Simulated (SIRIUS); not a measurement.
## A series of single points on FeO

System: FeO (Fm-3m, 2 atoms in the cell).
Method: Kohn-Sham DFT of a periodic cell, PBEsol, dojo-sr-pbesol-0.4.1-standard, spin-polarised (SIRIUS 7.12.0).

The 7 runs differ only in the geometry, by an even scaling of the cell at fixed fractional positions. The structure derives from an entry of the Crystallography Open Database.

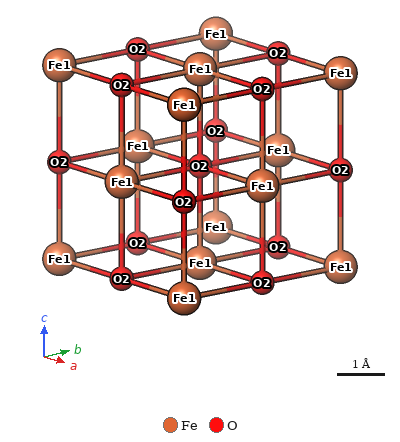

Figure 1. The structure of run 4 (ball-and-stick view of the cell 4 times as large as that of the calculation, set on its symmetry axes, seen at an oblique angle; atoms are numbered from 1 in the order of the input). An atom can appear more than once, as a periodic image.

## Input of run 4
```
{
  "control": {
    "processing_unit": "cpu",
    "verbosity": 2,
    "num_bands_to_print": 19,
    "print_forces": true,
    "print_stress": true
  },
  "parameters": {
    "electronic_structure_method": "pseudopotential",
    "xc_functionals": ["XC_GGA_X_PBE_SOL", "XC_GGA_C_PBE_SOL"],
    "gk_cutoff": 9.5,
    "pw_cutoff": 19.0,
    "ngridk": [11, 11, 11],
    "shiftk": [0, 0, 0],
    "smearing": "fermi_dirac",
    "smearing_width": 0.0018374661,
    "num_bands": 19,
    "num_mag_dims": 1,
    "num_dft_iter": 100,
    "energy_tol": 1e-08,
    "density_tol": 1e-06
  },
  "iterative_solver": {
    "type": "davidson",
    "min_tolerance": 1e-10
  },
  "mixer": {
    "type": "anderson",
    "beta": 0.5,
    "max_history": 8
  },
  "settings": {
    "tol_ne": 1e-10,
    "pseudo_grid_cutoff": 6.5,
    "smooth_initial_mag": true
  },
  "unit_cell": {
    "lattice_vectors": [
      [0.0, 4.073115689018, 4.073115689018],
      [4.073115689018, 0.0, 4.073115689018],
      [4.073115689018, 4.073115689018, 0.0]
    ],
    "atom_coordinate_units": "lattice",
    "atom_types": ["Fe", "O"],
    "atom_files": {
      "O": "O.json",
      "Fe": "Fe.json"
    },
    "atoms": {
      "Fe": [
        [0.0, 0.0, 0.0, 0.0, 0.0, 3.0]
      ],
      "O": [
        [0.5, 0.5, 0.5, 0.0, 0.0, 0.0]
      ]
    }
  }
}
```

Command:
```bash
upf_to_json O.upf
upf_to_json Fe.upf
OMP_NUM_THREADS=4 sirius.scf --input=sirius.json --output=out.json --task=0
```

Run 6 differs from it as follows:
```diff
-      [0.0, 4.073115689018, 4.073115689018],
-      [4.073115689018, 0.0, 4.073115689018],
-      [4.073115689018, 4.073115689018, 0.0]
+      [0.0, 4.126715463188, 4.126715463188],
+      [4.126715463188, 0.0, 4.126715463188],
+      [4.126715463188, 4.126715463188, 0.0]
```

## Results, with one run withheld

```csv
run,volume per atom (Å³),"free energy per atom, from the lowest run given (meV)",pressure (GPa)
1,9.413,0.71,2.78
2,9.613,0.00,−1.69
3,9.813,4.56,−5.66
4,10.013,13.79,−9.19
5,10.214,27.21,−12.35
6,10.414,?,?
7,10.614,64.83,−17.66
```

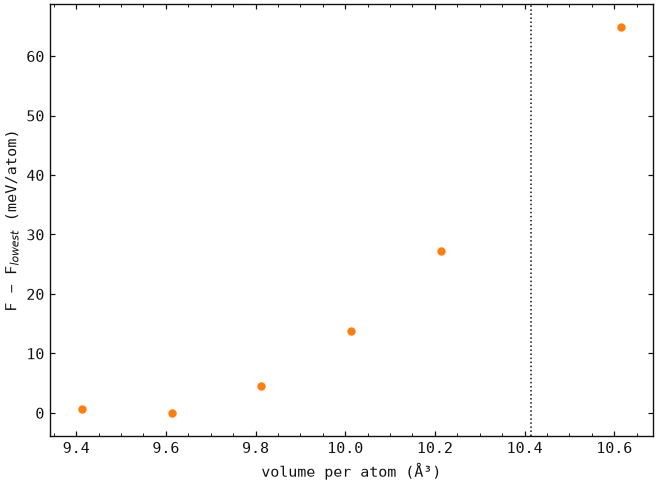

Figure 2. Free energy per atom of the runs given; the dotted line marks run 6.

Estimate the energy of run 6 from the others.

A cubic polynomial in V^(−2/3) (the Birch–Murnaghan form), fitted to the 6 runs given, misses them by at most 0.02 meV per atom. With x = V^(−2/3) − 0.21640 Å⁻², it reads F = 9.5927 − 3335.1 x + 2.7764e+05 x² + 2.4447e+05 x³ (meV per atom). At run 6 it gives 44.36 meV per atom, and the run itself gives 44.36. The slope of the fit gives a pressure −dF/dV of −15.11 GPa there, and the run prints −15.16 GPa. The two needn't agree exactly: the fit is approximate, and the printed stress carries an error of its own. The fit has its minimum at 9.537 Å³ per atom, where V d²F/dV² gives 208 GPa: the bulk modulus at this level, since symmetry fixes the shape and the positions.

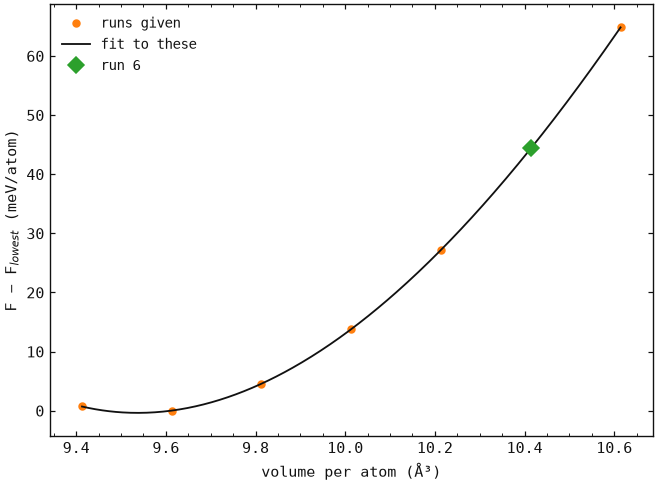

Figure 3. The fit and the withheld run.

## Some lines of the output (run 6)
```
[...]
[find] Total energy                   :    -141.68527743 (Ha),    -283.37055486 (Ry)
[find] Free energy (E-TS)             :    -141.68572251 (Ha),    -283.37144502 (Ry)
[find] Efermi                         :       0.50805087
[find] Total energy                   :    -141.68527738 (Ha),    -283.37055477 (Ry)
[find] Free energy (E-TS)             :    -141.68572253 (Ha),    -283.37144506 (Ry)
[find] Efermi                         :       0.50801794
[find] Total energy                   :    -141.68527741 (Ha),    -283.37055482 (Ry)
[find] Free energy (E-TS)             :    -141.68572253 (Ha),    -283.37144507 (Ry)
[find] Efermi                         :       0.50802592
[find] Total energy                   :    -141.68527740 (Ha),    -283.37055481 (Ry)
[find] Efermi                         :       0.50802520
[find] Total energy                   :    -141.68527741 (Ha),    -283.37055481 (Ry)
[find] Efermi                         :       0.50802605
[find] Efermi                         :       0.50802648
```

Timing: 7 timed runs behind this (PBEsol single point; inputs of 2 atoms) needed 27 to 32 s of wall time each (median 28 s), on 4 threads of Intel Xeon 6975P-C (Granite Rapids). The hosts were shared with other jobs, which can slow a run.
